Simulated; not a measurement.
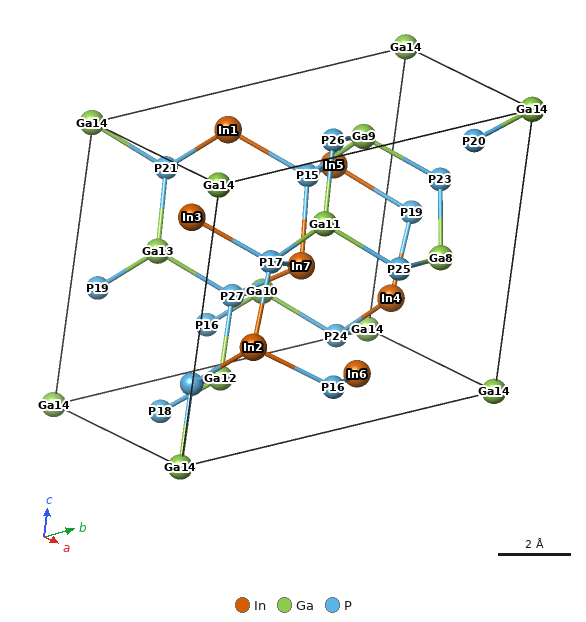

The structure as given in the input (ball-and-stick view of the cell of the calculation, seen slightly off an axis; atoms are numbered from 1 in the order of the input). An atom can appear more than once, as a periodic image.

In₇Ga₇P₁₃ (charge +2): geometry relaxation (part 1 of 4)

- system: In₇Ga₇P₁₃ (defect cell, 27 atoms in the cell, total charge +2)
- method: DFT PBE, scalar-relativistic, plane waves, PAW, spin-polarised

The structure derives from a Materials Project entry. It belongs to a series of runs on one base structure; here: P vacancy (site a), charge +2, atoms relaxed at the host's cell. Figures and captions count atoms from 1; the log counts them from 0 in places.

The input
```yaml
crystal:
  lattice:
    - [6.0800048153, -1.1700974722, -6.6453272007]
    - [-4.0533365435, -4.680389889, -6.6453272007]
    - [-2.0266682718, 5.8504873613, -6.6453272007]
  atoms:
    - { symbol: In, position: [0.2112191548, 0.3546371558, 0.926607224] }
    - { symbol: In, position: [0.9399311913, 0.2110111407, 0.3549096614] }
    - { symbol: In, position: [0.639086231, 0.0839340277, 0.7831499795] }
    - { symbol: In, position: [0.382494978, 0.8907698235, 0.2228114268], spin: 0.25 }
    - { symbol: In, position: [0.0683296016, 0.7824793417, 0.6555214189] }
    - { symbol: In, position: [0.7480789302, 0.6498339978, 0.1008007312], spin: 0.25 }
    - { symbol: In, position: [0.5053536423, 0.5260724438, 0.4631228567], spin: 0.25 }
    - { symbol: Ga, position: [0.7348946014, 0.8797567279, 0.4474218854], spin: 0.25 }
    - { symbol: Ga, position: [0.4275939178, 0.7078878663, 0.855428977] }
    - { symbol: Ga, position: [0.1406476347, 0.5707451734, 0.2797610297] }
    - { symbol: Ga, position: [0.8538073536, 0.4289712384, 0.7150502668] }
    - { symbol: Ga, position: [0.563985329, 0.28349115, 0.143173371] }
    - { symbol: Ga, position: [0.2856089475, 0.143774036, 0.5688022423] }
    - { symbol: Ga, position: [1.0001761631, 0.9968251801, 1.0009859892] }
    - { symbol: P, position: [0.3185327603, 0.5893742252, 0.7254419974] }
    - { symbol: P, position: [0.0104283398, 0.4612015094, 0.1618780107] }
    - { symbol: P, position: [0.7345831678, 0.3217118165, 0.5824346225] }
    - { symbol: P, position: [0.445919942, 0.1533739474, 0.0336953923] }
    - { symbol: P, position: [0.17778479, 0.0108096515, 0.4503743708] }
    - { symbol: P, position: [0.8674271024, 0.8785881148, 0.8927664394] }
    - { symbol: P, position: [0.0817583737, 0.2250819146, 0.7970891792] }
    - { symbol: P, position: [0.7989198583, 0.0869380821, 0.2265431946] }
    - { symbol: P, position: [0.5113301507, 0.942473252, 0.6588863639] }
    - { symbol: P, position: [0.2296031954, 0.7948811454, 0.0823278904] }
    - { symbol: P, position: [0.943946373, 0.6546560092, 0.5143177916] }
    - { symbol: P, position: [0.651462977, 0.510169961, 0.9446966772] }
    - { symbol: P, position: [0.3673132991, 0.3730917132, 0.3672151466] }
  host:
    lattice:
      - [2.0266682718, 1.1700974722, 6.6453272007]
      - [-2.0266682718, 1.1700974722, 6.6453272007]
      - [0.0, -2.3401949445, 6.6453272007]
    atoms:
      - { symbol: In, position: [0.5005253616, 0.5005253616, 0.5005253616] }
      - { symbol: Ga, position: [0.0002193312, 0.0002193312, 0.0002193312] }
      - { symbol: P, position: [0.1194909212, 0.1194909212, 0.1194909212] }
      - { symbol: P, position: [0.629763386, 0.629763386, 0.629763386] }
total_charge: 2
basis:
  ecutwfc: 420
  xc_grid: 2
kpoints:
  mp_grid: { grid: [2, 2, 2], shift: [0.5, 0.5, 0.5] }
hamiltonian:
  xc: pbe
scf:
  occupations: { method: gaussian, width: 0.01 }
output:
  forces: true
  stress: false
  eigenvalues: true
  populations: true
  charged_corrections:
    defect_position: [0.59479479, 0.73765194, 0.30908051]
    epsilon: [[14.5266, 0.0, 0.0], [0.0, 14.5266, 0.0], [0.0, 0.0, 14.0868]]
  write_density: true
  write_potential: true
  elf: true
  volumetric_format: npy
magnetization:
  spin_polarized: true
relax:
  adjacent_minimum: "off"
  f_tol: 0.025
  max_steps: 45
```

Launch command:
```bash
dft run input.yaml --threads 4 --pin off --max-ram 10240MiB --backend cpu --events-out ev --progress --plain --runs-dir out
```

The program's output
```
Engine: dft, aarch64-unknown-linux-gnu
Pseudopotentials: kind: paw
Pseudopotential: In, paw, valence charge 13, recommended cutoff 420 eV (normal), In.paw
Pseudopotential: Ga, paw, valence charge 13, recommended cutoff 420 eV (normal), Ga.paw
Pseudopotential: P, paw, valence charge 5, recommended cutoff 420 eV (normal), P.paw
Functional definition: PBE
  parameter kappa = 0.804
  parameter beta = 0.06672455060314922
  exchange = pbe_x(kappa = kappa, mu = beta*pi^2/3)
  correlation = pbe_c(beta = beta)
Crystal: 27 atoms, lattice volume = 661.866 Å³
Basis set: ecut = 420 eV, 12899 PW (Γ), exchange–correlation on 128×128×128 points (8 copies of the dense FFT grid, shifted against one another)
Bands: 150, of which v1, the nominal top of the filled ones, is band 123 counted from 1 (122 counted from 0)
Symmetry: 1 space group operations
Space group: P1 (ITA 1), of the structure as read, at distance tolerance 8.7e-5 Å
Magnetic group: BNS 1.1 (UNI 1), of the structure as read, at distance tolerance 8.7e-5 Å
k-points: 4 of 8 (time reversal used)
Non-local potential: In, projectors of the file, l = 0: 2, l = 1: 2, l = 2: 2, l = 3: 2
Non-local potential: Ga, projectors of the file, l = 0: 2, l = 1: 2, l = 2: 3, l = 3: 1
Non-local potential: P, projectors of the file, l = 0: 2, l = 1: 2, l = 2: 2
PAW form: soft (Blöchl's): semilocal exchange-correlation on the pseudo side does not see the compensation charge
PAW one-centre angular grid: In, 590 points (default); XC on 64 Gauss nodes
PAW one-centre angular grid: Ga, 590 points (default); XC on 64 Gauss nodes
PAW one-centre angular grid: P, 110 points (default); XC on 64 Gauss nodes
Initial density: superposition of atomic densities (chi_scale 0.1, normalization cell)
Starting moments: Σ|m| = 1 μB on 4 of 27 sites
Initial wavefunctions: pseudopotential atomic-orbital guess
Functional: x = pbe(κ = 0.804, μ = 0.2195149727645171), c = pbe(β = 0.06672455060314922)
SCF iter   1: F=—  HF=-75513.367925 eV  |F-HF|=—  |Δ(HF+E_count)|=         —  Δρ=2.47e-2 (↑2.27e-2 ↓2.47e-2)  dr2=1.72e1  dr2_m=2.29e-1  M=0.500 μB ∫|m|=0.504 μB  β_m=0.30  ethr=3.10e-3  ⟨swp⟩=7.0  Hψ=5224  notcnv=0
preconditioner: auto → Resta (q_TF=auto, 2.312 Å⁻¹)  ε∞=3.8  [insulator: Δε(μ)=0.032 eV  Ē_g=13.471 eV  σ=0.010 eV  W_gap=0.63  n_scr=142 (ndim 8)  ℏωp=22.6 eV  f_vac=0.000  D(μ)=38.45/eV (n_scr^D=402)  ε∞_Penn≈3.8]
spin=Collinear: Resta preconditioning applied to the charge; magnetization (m = ρ↑ − ρ↓) channel mixes plain (no charge-response kernel on spin).
SCF iter   2: F=—  HF=-75510.570452 eV  |F-HF|=—  |Δ(HF+E_count)|=    2.80e0  Δρ=1.65e-2 (↑1.52e-2 ↓1.65e-2)  dr2=6.64e0  dr2_m=1.15e-1  M=0.500 μB ∫|m|=0.502 μB  β_m=0.30  ethr=3.10e-3  ⟨swp⟩=3.0  Hψ=1441  notcnv=0  defer=172
SCF iter   3: F=—  HF=-75509.132927 eV  |F-HF|=—  |Δ(HF+E_count)|=    1.44e0  Δρ=6.15e-3 (↑5.31e-3 ↓6.15e-3)  dr2=8.11e-1  dr2_m=5.94e-2  M=0.484 μB ∫|m|=0.485 μB  β_m=0.30  ethr=2.71e-3  ⟨swp⟩=3.0  Hψ=1530  notcnv=0  defer=172
SCF iter   4: F=—  HF=-75509.085790 eV  |F-HF|=—  |Δ(HF+E_count)|=   4.71e-2  Δρ=2.98e-3 (↑2.98e-3 ↓2.21e-3)  dr2=1.66e-1  dr2_m=2.92e-2  M=0.500 μB ∫|m|=0.501 μB  β_m=0.30  ethr=3.31e-4  ⟨swp⟩=3.0  Hψ=2063  notcnv=0  defer=172
SCF iter   5: F=—  HF=-75509.074522 eV  |F-HF|=—  |Δ(HF+E_count)|=   1.13e-2  Δρ=2.11e-3 (↑2.11e-3 ↓1.69e-3)  dr2=3.87e-2  dr2_m=1.47e-2  M=0.500 μB ∫|m|=0.502 μB  β_m=0.30  ethr=6.77e-5  ⟨swp⟩=3.0  Hψ=1303  notcnv=0  defer=172
SCF iter   6: F=—  HF=-75509.091868 eV  |F-HF|=—  |Δ(HF+E_count)|=   1.73e-2  Δρ=1.28e-3 (↑1.28e-3 ↓1.14e-3)  dr2=5.58e-3  dr2_m=7.39e-3  M=0.500 μB ∫|m|=0.504 μB  β_m=0.30  ethr=1.58e-5  ⟨swp⟩=3.0  Hψ=1502  notcnv=0  defer=172
SCF iter   7: F=—  HF=-75509.097649 eV  |F-HF|=—  |Δ(HF+E_count)|=   5.78e-3  Δρ=8.42e-4 (↑7.70e-4 ↓8.42e-4)  dr2=1.74e-3  dr2_m=3.73e-3  M=0.500 μB ∫|m|=0.505 μB  β_m=0.30  ethr=2.28e-6  ⟨swp⟩=2.9  Hψ=1808  notcnv=0  defer=172
Mixer restart at iter 7: flushing history
spin-set hold released at iteration 7 (site moments contracting): the magnetisation degrees of freedom join the quasi-Newton model from the next iteration; the mixer history was flushed
SCF iter   8: F=—  HF=-75509.098208 eV  |F-HF|=—  |Δ(HF+E_count)|=   5.58e-4  Δρ=5.84e-4 (↑5.56e-4 ↓5.84e-4)  dr2=5.02e-4  dr2_m=1.87e-3  M=0.500 μB ∫|m|=0.507 μB  β_m=0.63  ethr=7.10e-7  ⟨swp⟩=2.0  Hψ=1242  notcnv=0  defer=172
SCF iter   9: F=—  HF=-75509.099315 eV  |F-HF|=—  |Δ(HF+E_count)|=   1.11e-3  Δρ=8.14e-5 (↑5.40e-5 ↓8.14e-5)  dr2=1.65e-4  dr2_m=1.68e-5  M=0.500 μB ∫|m|=0.511 μB  β_m=0.61  ethr=2.05e-7  ⟨swp⟩=2.0  Hψ=1902  notcnv=0  defer=172
SCF iter  10: F=—  HF=-75509.099376 eV  |F-HF|=—  |Δ(HF+E_count)|=   6.11e-5  Δρ=2.59e-5 (↑2.14e-5 ↓2.59e-5)  dr2=1.37e-5  dr2_m=1.42e-6  M=0.500 μB ∫|m|=0.512 μB  β_m=0.81  ethr=6.38e-9  ⟨swp⟩=19.2  Hψ=12066  notcnv=0
SCF iter  11: F=-75509.099414 eV  HF=-75509.099415 eV  |F-HF|=1.04e-6  |Δ(HF+E_count)|=   3.88e-5  Δρ=8.72e-6 (↑8.72e-6 ↓7.53e-6)  dr2=3.12e-6  dr2_m=2.94e-8  M=0.500 μB ∫|m|=0.513 μB  ethr=5.58e-9  ⟨swp⟩=14.0  Hψ=11224  notcnv=0
SCF 1 converged in 11 iterations: F = -75509.099414 eV  dr2 = 3.12e-6
  greatest PAW one-centre occupation: 0.995 electrons in one spin orbital (limit 2), on the Ga atom at site 7 (counted from 0), in its partial waves of l = 2
relax step   1: F+E_penalty+E_count = -75509.09941419 eV  Δ(F+E_penalty+E_count) = +0.000e0 eV  max|allowed force component| = 2.351e-1 eV/Å  Δτ_max = 0.0000 Å  (11 SCF iters, dr2 threshold 1.56e-5 eV, accepted)
Initial density: handed on by an earlier stage of this run
Starting moments: Σ|m| = 1 μB on 4 of 27 sites; this step starts from the density that it was given
Initial wavefunctions: those handed on with the density
iter 1 solved again at ethr=4.35e-5 eV; its pass at ethr=3.10e-3 eV (dr2=1.07e-1 eV) is discarded
SCF iter   1: F=—  HF=-75509.150854 eV  |F-HF|=—  |Δ(HF+E_count)|=         —  Δρ=2.78e-3 (↑1.25e-3 ↓2.78e-3)  dr2=1.02e-1  dr2_m=6.58e-3  M=0.500 μB ∫|m|=0.516 μB  β_m=0.30  ethr=4.35e-5  ⟨swp⟩=2.5  Hψ=3605  notcnv=0  defer=172
preconditioner: auto → Resta (q_TF=auto, 2.312 Å⁻¹)  ε∞=3.9  [insulator: Δε(μ)=0.037 eV  Ē_g=13.325 eV  σ=0.010 eV  W_gap=0.63  n_scr=142 (ndim 8)  ℏωp=22.6 eV  f_vac=0.021  D(μ)=38.45/eV (n_scr^D=402)  ε∞_Penn≈3.9]
spin=Collinear: Resta preconditioning applied to the charge; magnetization (m = ρ↑ − ρ↓) channel mixes plain (no charge-response kernel on spin).
SCF iter   2: F=—  HF=-75509.136385 eV  |F-HF|=—  |Δ(HF+E_count)|=   1.45e-2  Δρ=1.82e-3 (↑7.99e-4 ↓1.82e-3)  dr2=2.62e-2  dr2_m=3.28e-3  M=0.500 μB ∫|m|=0.515 μB  β_m=0.48  ethr=4.15e-5  ⟨swp⟩=3.0  Hψ=1498  notcnv=0  defer=172
SCF iter   3: F=—  HF=-75509.133434 eV  |F-HF|=—  |Δ(HF+E_count)|=   2.95e-3  Δρ=4.77e-4 (↑2.83e-4 ↓4.77e-4)  dr2=1.58e-3  dr2_m=3.30e-4  M=0.500 μB ∫|m|=0.514 μB  β_m=0.68  ethr=1.07e-5  ⟨swp⟩=3.0  Hψ=2098  notcnv=0  defer=172
SCF iter   4: F=—  HF=-75509.134311 eV  |F-HF|=—  |Δ(HF+E_count)|=   8.77e-4  Δρ=7.07e-5 (↑6.07e-5 ↓7.07e-5)  dr2=1.25e-4  dr2_m=7.70e-6  M=0.500 μB ∫|m|=0.515 μB  β_m=0.75  ethr=6.45e-7  ⟨swp⟩=2.0  Hψ=2056  notcnv=0  defer=172
SCF iter   5: F=—  HF=-75509.134368 eV  |F-HF|=—  |Δ(HF+E_count)|=   5.73e-5  Δρ=3.35e-5 (↑2.08e-5 ↓3.35e-5)  dr2=2.29e-5  dr2_m=1.40e-6  M=0.500 μB ∫|m|=0.515 μB  β_m=0.81  ethr=5.11e-8  ⟨swp⟩=3.0  Hψ=2050  notcnv=0  defer=172
SCF iter   6: F=—  HF=-75509.134380 eV  |F-HF|=—  |Δ(HF+E_count)|=   1.23e-5  Δρ=1.38e-5 (↑1.21e-5 ↓1.38e-5)  dr2=4.59e-6  dr2_m=1.68e-7  M=0.500 μB ∫|m|=0.515 μB  β_m=0.73  ethr=9.33e-9  ⟨swp⟩=2.0  Hψ=2009  notcnv=0  defer=172
iter 7 did not close the SCF: its close was put off for a magnetic moment that had not settled (scf_convergence_deferred on its scf_iter line)
SCF iter   7: F=-75509.134380 eV  HF=-75509.134380 eV  |F-HF|=9.18e-8  |Δ(HF+E_count)|=   1.39e-7  Δρ=4.43e-6 (↑4.33e-6 ↓4.43e-6)  dr2=5.38e-7  dr2_m=2.37e-8  M=0.500 μB ∫|m|=0.515 μB  β_m=0.76  ethr=1.41e-9  ⟨swp⟩=20.2  Hψ=12037  notcnv=0
SCF iter   8: F=-75509.134381 eV  HF=-75509.134381 eV  |F-HF|=1.99e-8  |Δ(HF+E_count)|=   4.16e-7  Δρ=1.41e-6 (↑1.30e-6 ↓1.41e-6)  dr2=7.46e-8  dr2_m=1.32e-9  M=0.500 μB ∫|m|=0.515 μB  ethr=2.20e-10  ⟨swp⟩=7.0  Hψ=7799  notcnv=0
SCF 2 converged in 8 iterations: F = -75509.134381 eV  dr2 = 7.46e-8
relax step   2: F+E_penalty+E_count = -75509.13438075 eV  Δ(F+E_penalty+E_count) = -3.497e-2 eV  max|allowed force component| = 1.158e-1 eV/Å  Δτ_max = 0.0885 Å  (8 SCF iters, dr2 threshold 3.45e-6 eV, accepted)
[... from here on the SCF iterations and repeated set-up lines of each step are left out, up to the last step ...]
SCF 3 converged in 8 iterations: F = -75509.163129 eV  dr2 = 2.37e-8
relax step   3: F+E_penalty+E_count = -75509.16312938 eV  Δ(F+E_penalty+E_count) = -2.875e-2 eV  max|allowed force component| = 1.649e-1 eV/Å  Δτ_max = 0.0771 Å  (8 SCF iters, dr2 threshold 8.38e-7 eV, accepted)
SCF 4 converged in 7 iterations: F = -75509.200027 eV  dr2 = 6.70e-7
relax step   4: F+E_penalty+E_count = -75509.20002663 eV  Δ(F+E_penalty+E_count) = -3.690e-2 eV  max|allowed force component| = 1.706e-1 eV/Å  Δτ_max = 0.1186 Å  (7 SCF iters, dr2 threshold 6.60e-6 eV, accepted)
SCF 5 converged in 8 iterations: F = -75509.231057 eV  dr2 = 1.02e-7
relax step   5: F+E_penalty+E_count = -75509.23105671 eV  Δ(F+E_penalty+E_count) = -3.103e-2 eV  max|allowed force component| = 7.487e-2 eV/Å  Δτ_max = 0.0519 Å  (8 SCF iters, dr2 threshold 2.91e-5 eV, accepted)
SCF 6 converged in 7 iterations: F = -75509.230927 eV  dr2 = 1.53e-7
relax step   6: F+E_penalty+E_count = -75509.23092730 eV  Δ(F+E_penalty+E_count) = +1.294e-4 eV  max|allowed force component| = 5.517e-2 eV/Å  Δτ_max = 0.0520 Å  (7 SCF iters, dr2 threshold 1.08e-6 eV, rejected (line search))
SCF 7 converged in 8 iterations: F = -75509.231057 eV  dr2 = 1.06e-8
relax step   7: F+E_penalty+E_count = -75509.23105674 eV  Δ(F+E_penalty+E_count) = -2.462e-8 eV  max|allowed force component| = 7.488e-2 eV/Å  Δτ_max = 0.0000 Å  (8 SCF iters, accepted)
SCF 8 converged in 7 iterations: F = -75509.230928 eV  dr2 = 1.50e-7
relax step   8: F+E_penalty+E_count = -75509.23092784 eV  Δ(F+E_penalty+E_count) = +1.289e-4 eV  max|allowed force component| = 5.517e-2 eV/Å  Δτ_max = 0.0520 Å  (7 SCF iters, dr2 threshold 1.08e-6 eV, rejected (line search))
SCF iter   1: F=—  HF=-75509.235345 eV  |F-HF|=—  |Δ(HF+E_count)|=         —  Δρ=8.50e-4 (↑5.20e-4 ↓8.50e-4)  dr2=7.39e-3  dr2_m=3.69e-4  M=1.000 μB ∫|m|=1.028 μB  β_m=0.30  ethr=3.13e-5  ⟨swp⟩=4.0  Hψ=2483  notcnv=0  defer=172
preconditioner: auto → Resta (q_TF=auto, 2.312 Å⁻¹)  ε∞=3.9  [insulator: Δε(μ)=0.172 eV  Ē_g=13.352 eV  σ=0.010 eV  W_gap=1.00  n_scr=142 (ndim 8)  ℏωp=22.6 eV  f_vac=0.025  D(μ)=0.00/eV (n_scr^D=0)  ε∞_Penn≈3.9]
spin=Collinear: Resta preconditioning applied to the charge; magnetization (m = ρ↑ − ρ↓) channel mixes plain (no charge-response kernel on spin).
SCF iter   2: F=—  HF=-75509.233879 eV  |F-HF|=—  |Δ(HF+E_count)|=   1.47e-3  Δρ=5.51e-4 (↑3.39e-4 ↓5.51e-4)  dr2=2.50e-3  dr2_m=1.93e-4  M=1.000 μB ∫|m|=1.028 μB  β_m=0.52  ethr=3.01e-6  ⟨swp⟩=2.0  Hψ=2114  notcnv=0  defer=172
SCF iter   3: F=—  HF=-75509.233340 eV  |F-HF|=—  |Δ(HF+E_count)|=   5.39e-4  Δρ=1.00e-4 (↑8.75e-5 ↓1.00e-4)  dr2=1.21e-4  dr2_m=1.34e-5  M=1.000 μB ∫|m|=1.027 μB  β_m=0.74  ethr=1.02e-6  ⟨swp⟩=2.0  Hψ=1758  notcnv=0  defer=172
SCF iter   4: F=—  HF=-75509.233375 eV  |F-HF|=—  |Δ(HF+E_count)|=   3.44e-5  Δρ=1.46e-5 (↑1.45e-5 ↓1.46e-5)  dr2=7.15e-6  dr2_m=1.14e-7  M=1.000 μB ∫|m|=1.027 μB  β_m=0.74  ethr=4.93e-8  ⟨swp⟩=2.6  Hψ=1753  notcnv=0  defer=172
SCF iter   5: F=—  HF=-75509.233718 eV  |F-HF|=—  |Δ(HF+E_count)|=   3.43e-4  Δρ=7.37e-6 (↑7.16e-6 ↓7.37e-6)  dr2=1.48e-6  dr2_m=1.76e-8  M=1.000 μB ∫|m|=1.027 μB  β_m=0.69  ethr=2.92e-9  ⟨swp⟩=2.0  Hψ=2008  notcnv=0  defer=172
SCF iter   6: F=—  HF=-75509.233718 eV  |F-HF|=—  |Δ(HF+E_count)|=   9.24e-8  Δρ=2.66e-6 (↑2.57e-6 ↓2.66e-6)  dr2=2.86e-7  dr2_m=3.64e-9  M=1.000 μB ∫|m|=1.027 μB  β_m=0.76  ethr=6.04e-10  ⟨swp⟩=2.0  Hψ=2008  notcnv=0  defer=172
SCF iter   7: F=-75509.233718 eV  HF=-75509.233718 eV  |F-HF|=2.83e-8  |Δ(HF+E_count)|=   2.13e-7  Δρ=9.81e-7 (↑9.81e-7 ↓9.60e-7)  dr2=4.83e-8  dr2_m=2.23e-10  M=1.000 μB ∫|m|=1.027 μB  ethr=4.08e-11  ⟨swp⟩=18.4  Hψ=9050  notcnv=0
SCF 9 converged in 7 iterations: F = -75509.233718 eV  dr2 = 4.83e-8
relax step   9: F+E_penalty+E_count = -75509.23371791 eV  Δ(F+E_penalty+E_count) = -2.661e-3 eV  max|allowed force component| = 1.595e-2 eV/Å  Δτ_max = 0.0228 Å  (7 SCF iters, accepted)
```

The PBE relaxation behind this (27 atoms in its input) took 8.2 min of wall time on 4 threads of Arm Neoverse V1, with a peak memory of 2.4 GiB. The machine was shared, and the program was a development build.
